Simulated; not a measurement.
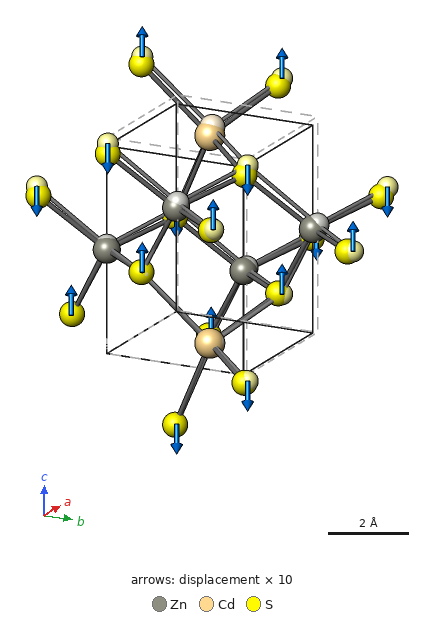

A symmetric starting cell of ZnCdS$_{2}$, drawn pale, and a changed version of it, drawn solid. The blue arrows show how the atoms are displaced (without the part that the change of the cell carries along), magnified 10 times. Besides, the cell is strained by −3.8 % along c and −2.3 % across it (volume −8.1 %). A ball-and-stick model of the cell of the calculation, seen from a free direction.

Level of theory: DFT PBEsol, scalar-relativistic, plane waves, PAW. Set-up: plane-wave cutoff 420 eV; k-point mesh 8 × 8 × 6; occupations gaussian; smearing width 0.02 eV; no spin polarisation.

> How are the atoms displaced, and what does the calculation give?

The S atoms are displaced by 0.08 Å relative to the cell. No relaxation follows. The starting cell wasn't computed here and needn't be at equilibrium, so pressure and forces aren't due to the change alone. Some distances before and after: S–Zn 2.355 → 2.248 Å, Cd–S 2.531 → 2.511 Å. The space group stays P-4m2 (No. 115). The pressure is 4.8 GPa (not all of it need come from the change, since the unchanged cell can be under pressure at this level too). The principal stresses (compression positive) are 4.4 GPa along c and 5.0 GPa across it. The largest forces, 1 eV/Å, act on 2 S atoms of the calculation's cell. The forces point straight back along the displacements (cosine −1.00).

The PBEsol single point behind this (4 atoms in its input) took 18 s of wall time on one thread (processor not recorded). The command was `dft run input.yaml --threads 1 --pin off --max-ram 1331MiB --backend cpu --events-out ev --progress --plain --runs-dir out`. The program was a development build.
